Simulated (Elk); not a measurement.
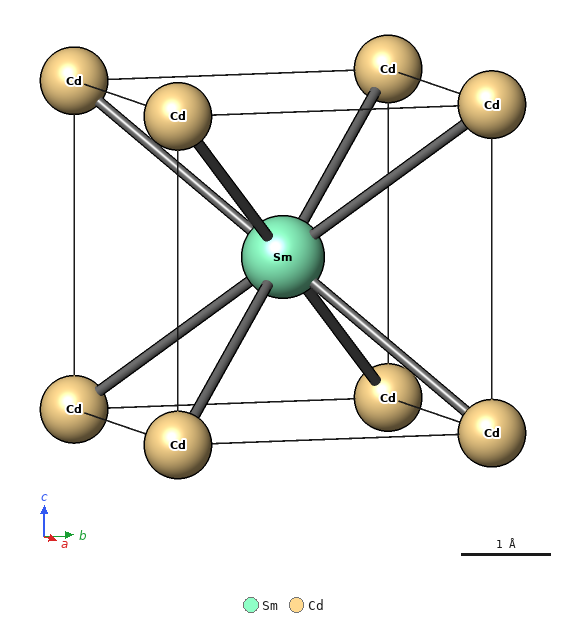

**Figure 1.** The input geometry (ball-and-stick view of the cell of the calculation, seen slightly off an axis). Near neighbours in the crystal (not all of them lie inside the picture): Sm has 8 Cd at 3.24 Å; Cd has 8 Sm at 3.24 Å.

# SmCd: single-point calculation (part 1 of 2)

System: SmCd (Pm-3m, 2 atoms in the cell).
Method: DFT, revPBE, all-electron APW+lo, Dirac cores, scalar-relativistic bands, spin-polarised (Elk 11.2.3 (patched build)).

The structure derives from an entry of the Crystallography Open Database. Its volume is 0.98 times that of the source entry. The run did not end well. It belongs to a series of runs on one base structure; here: settings varied at random.

**Standard output**
```
┌─────────────────────────────────┐
│ Elk code version 11.2.3 started │
└─────────────────────────────────┘

Info(readinput): the functional depends on the density's gradient
 twice the muffin-tin radial points are taken where nrmtscf is not given

┌──────────────────┐
│ Current task : 0 │
└──────────────────┘

Info(findsymcrys): atomic basis shift (lattice) :
  0.5000000000      0.5000000000      0.5000000000
See GEOMETRY.OUT for new atomic positions

Warning(init1): few empty states an atom for a second variation :    8.000000000
 they are its basis, with spin, DFT+U, afieldc (12 by default), in Hartree-Fock and RDMFT; 30 and more for pressures

Warning(gndstate): failed to reach self-consistency after 60 loops

Warning(gndstate): core states of species 1 leak from the muffin-tin :   0.3477699188E-03

Warning(gndstate): core states of species 2 leak from the muffin-tin :   0.1886467244E-02

Warning(gndstate): forces can be off the total's slope: 2 to 8 per cent in diamond at rgkmax 7
 and under, 4e-4 Ha/bohr in iron by PBE: check them with a larger rgkmax

┌────────────────────┐
│ Current task : 110 │
└────────────────────┘

Warning(init1): few empty states an atom for a second variation :    8.000000000
 they are its basis, with spin, DFT+U, afieldc (12 by default), in Hartree-Fock and RDMFT; 30 and more for pressures

Info(mossbauer):
 Mossbauer parameters written to MOSSBAUER.OUT

┌────────────────────┐
│ Current task : 115 │
└────────────────────┘

Info(writeefg): electric field gradient written to EFG.OUT

┌───────────────────┐
│ Current task : 15 │
└───────────────────┘

Warning(init1): few empty states an atom for a second variation :    8.000000000
 they are its basis, with spin, DFT+U, afieldc (12 by default), in Hartree-Fock and RDMFT; 30 and more for pressures

Info(writelsj):
 muffin-tin L, S and J expectation values written to LSJ.OUT

┌───────────────────┐
│ Current task : 10 │
└───────────────────┘

Warning(init1): few empty states an atom for a second variation :    8.000000000
 they are its basis, with spin, DFT+U, afieldc (12 by default), in Hartree-Fock and RDMFT; 30 and more for pressures

Info(writedos):
 Total density of states written to TDOS.OUT

 Partial density of states written to PDOS_Sss_Aaaaa.OUT
 for all species and atoms

 Spin-quantisation axis :    0.000000000       0.000000000       1.000000000

 Eigenvalues of a random matrix symmetrised with the site
 symmetries in the Yₗₘ basis written to ELMIREP.OUT for all
 species and atoms. Degenerate eigenvalues correspond to
 irreducible representations of each site symmetry group

 Interstitial density of states written to IDOS.OUT

 Fermi energy is at zero in plots

 DOS units are states/Hartree/unit cell

┌──────────────────┐
│ Elk code stopped │
└──────────────────┘
```

**INFO.OUT (set-up, first and last loops)**
```
┌─────────────────────────┐
│ Elk code version 11.2.3 │
└─────────────────────────┘

All units are atomic (Hartree, Bohr, etc.)

┌─────────────────────────────────────────────────┐
│ Ground-state run starting from atomic densities │
└─────────────────────────────────────────────────┘

Lattice vectors :
   7.078329216       0.000000000       0.000000000
   0.000000000       7.078329216       0.000000000
   0.000000000       0.000000000       7.078329216

Reciprocal lattice vectors :
  0.8876650287       0.000000000       0.000000000
   0.000000000      0.8876650287       0.000000000
   0.000000000       0.000000000      0.8876650287

Unit cell volume      :    354.6437202
Brillouin zone volume :   0.6994349521

Muffin-tin inner radius fraction :   0.1000000000E-01

Nuclei treated as point charges

Species : 1 (Sm)
 parameters loaded from : Sm.in
 name : samarium
 nuclear charge    :   -62.00000000
 electronic charge :    62.00000000
 atomic mass :    274089.5128
 muffin-tin radius :    2.380000000
 number of radial points in muffin-tin :    697
 inner part over the whole radius :   0.9922600484E-02
 number on inner part of muffin-tin    :    497
 approximate nuclear radius :   0.9496109131E-04
 number of mesh points to nuclear radius :    258
 atomic positions (lattice), magnetic fields (Cartesian) :
  1 :   0.00000000  0.00000000  0.00000000    0.00000000  0.00000000 -2.00000000

Species : 2 (Cd)
 parameters loaded from : Cd.in
 name : cadmium
 nuclear charge    :   -48.00000000
 electronic charge :    48.00000000
 atomic mass :    204912.7176
 muffin-tin radius :    2.210000000
 number of radial points in muffin-tin :    597
 inner part over the whole radius :   0.9271413065E-02
 number on inner part of muffin-tin    :    421
 approximate nuclear radius :   0.8708852602E-04
 number of mesh points to nuclear radius :    216
 atomic positions (lattice), magnetic fields (Cartesian) :
  1 :   0.50000000  0.50000000  0.50000000    0.00000000  0.00000000  0.00000000

Total number of atoms per unit cell :    2
Total muffin-tin volume :    101.6834393
 ratio of muffin-tin to unit cell volume :   0.2867199771

Spin treatment :
 spin-polarised
 global magnetic field (Cartesian) :    0.000000000       0.000000000       0.000000000
 collinear magnetisation in z-direction

Number of Bravais lattice symmetries :   48
Number of crystal symmetries         :   48
Crystal has inversion symmetry
Real symmetric eigensolver will be used

k-point grid :      7     7     7
k-point offset :    0.000000000       0.000000000       0.000000000
k-point set is reduced with full crystal symmetry group
Total number of k-points :       20

Muffin-tin radius times maximum |G+k| :    8.500000000
 using average radius
Maximum |G+k| for APW functions       :    3.703703704
Maximum (1/2)|G+k|²                   :    6.858710562
Maximum |G| for potential and density :    12.00000000
Constant for pseudocharge density :    7
 order of it for each species :   14  14
 order of it for pair densities of each species (exact exchange by exxq0 0: 16) :   14  13
Radial integration step length :    4

G-vector grid sizes :     28    28    28
Number of G-vectors :    10395

Maximum angular momentum used for
 APW functions            :   12
 outer part of muffin-tin :    8
 inner part of muffin-tin :    4

Total nuclear charge    :   -110.0000000
Total core charge       :    76.00000000
Total valence charge    :    34.00000000
Total excess charge     :    0.000000000
Total electronic charge :    110.0000000

Effective Wigner radius, rₛ :   0.9164392049

Number of empty states         :     16
Total number of valence states :     68
Total number of core states    :     76

Third-order local-orbitals added for an l without core states : T
Total number of local-orbitals :     51

Exchange-correlation functional :     21     0     0
 Revised PBE, Zhang-Yang, Phys. Rev. Lett. 80, 890 (1998)
 gradient requirement :    1
 generalised gradient approximation (GGA)

Smearing type :    0
 Gaussian
Smearing width :   0.1000000000E-02
Effective electronic temperature (K) :    315.7750248

Mixing type :    3
 Broyden mixing, J. Phys. A: Math. Gen. 17, L317 (1984)

Kohn-Sham potential initialised from atomic data

┌──────────────────────────────┐
│ Self-consistent loop started │
└──────────────────────────────┘

┌─────────────────┐
│ Loop number : 1 │
└─────────────────┘

Energies :
 Fermi                       :     0.24227757265769
 sum of occupied eigenvalues :     -9785.2585202147
 electron kinetic            :      17141.383494203
 core electron kinetic       :      16839.826721425
 Coulomb                     :     -32782.771224472
 Coulomb potential           :     -26513.990802762
 nuclear-nuclear             :     -1569.3553612165
 electron-nuclear            :     -35940.180085322
 Hartree                     :      4726.7642220665
 Madelung                    :     -19525.775823091
 xc potential                :     -412.37809109091
 xc effective B-field        :    -0.16911026081013
 external B-field            :      0.0000000000000
 exchange                    :     -382.71160538166
 correlation                 :     -6.0612504462752
 electron entropic           :    -0.18099413757019E-03
 total energy                :     -16030.160767091
 (external B-field energy excluded from total)

Density of states at Fermi energy :    361.9882751
 (states/Hartree/unit cell)

Estimated indirect band gap :   0.1770399210E-03
 from k-point 3 to k-point 13
Estimated direct band gap   :   0.1131185858E-02
 at k-point 11

Charges :
 core                        :    76.00000000
 valence                     :    34.00000000
 interstitial                :    6.686833234
 muffin-tins (core leakage)
  species : 1 (Sm)
   atom 1                    :    57.47100657     (  0.3745789321E-03)
  species : 2 (Cd)
   atom 1                    :    45.84216020     (  0.1989652188E-02)
 total in muffin-tins        :    103.3131668
 total calculated charge     :    109.9978391
 total charge                :    110.0000000
 error                       :   0.2160883408E-02

Moments :
 interstitial                :   0.4643152640
 muffin-tins
  species : 1 (Sm)
   atom 1                    :    3.499204963
  species : 2 (Cd)
   atom 1                    :   0.1612347600E-02
 total in muffin-tins        :    3.500817311
 total moment                :    3.965132575

┌─────────────────┐
│ Loop number : 2 │
└─────────────────┘

Energies :
 Fermi                       :     0.23254266602426
 sum of occupied eigenvalues :     -9786.0896195819
 electron kinetic            :      17146.357748004
 core electron kinetic       :      16837.881073305
 Coulomb                     :     -32790.155917962
 Coulomb potential           :     -26502.741651222
 nuclear-nuclear             :     -1569.3553612165
 electron-nuclear            :     -35966.271370186
 Hartree                     :      4745.4708134403
 Madelung                    :     -19538.785092351
 xc potential                :     -429.39595318766
 xc effective B-field        :    -0.21033090382181
 external B-field            :      0.0000000000000
 exchange                    :     -383.27084978014
 correlation                 :     -6.0636582444007
 electron entropic           :    -0.24121879867132E-03
 total energy                :     -16033.132919201
 (external B-field energy excluded from total)

Density of states at Fermi energy :    482.4375973
 (states/Hartree/unit cell)

Estimated indirect band gap :   0.4692620610E-03
 from k-point 6 to k-point 6
Estimated direct band gap   :   0.4692620610E-03
 at k-point 6

Charges :
 core                        :    76.00000000
 valence                     :    34.00000000
 interstitial                :    6.388861674
 muffin-tins (core leakage)
  species : 1 (Sm)
   atom 1                    :    57.80448968     (  0.3692866362E-03)
  species : 2 (Cd)
   atom 1                    :    45.80664865     (  0.1987953775E-02)
 total in muffin-tins        :    103.6111383
 total calculated charge     :    109.9978487
 total charge                :    110.0000000
 error                       :   0.2151326582E-02

Moments :
 interstitial                :   0.4682674087
 muffin-tins
  species : 1 (Sm)
   atom 1                    :    3.936450832
  species : 2 (Cd)
   atom 1                    :  -0.1159642941E-02
 total in muffin-tins        :    3.935291189
 total moment                :    4.403558598

RMS change in Kohn-Sham potential (target) :    3.264849012     (  0.1000000000E-05)
Absolute change in total energy (target)   :    2.972152110     (  0.1000000000E-03)

[... loops left out ...]

┌──────────────────┐
│ Loop number : 59 │
└──────────────────┘
```

Timing: the Elk run behind this (2 atoms in its input) lasted 5.4 min of wall time on one thread of Arm Neoverse N1. The command was `OMP_NUM_THREADS=1 elk`. The host was shared, so the time is rough.
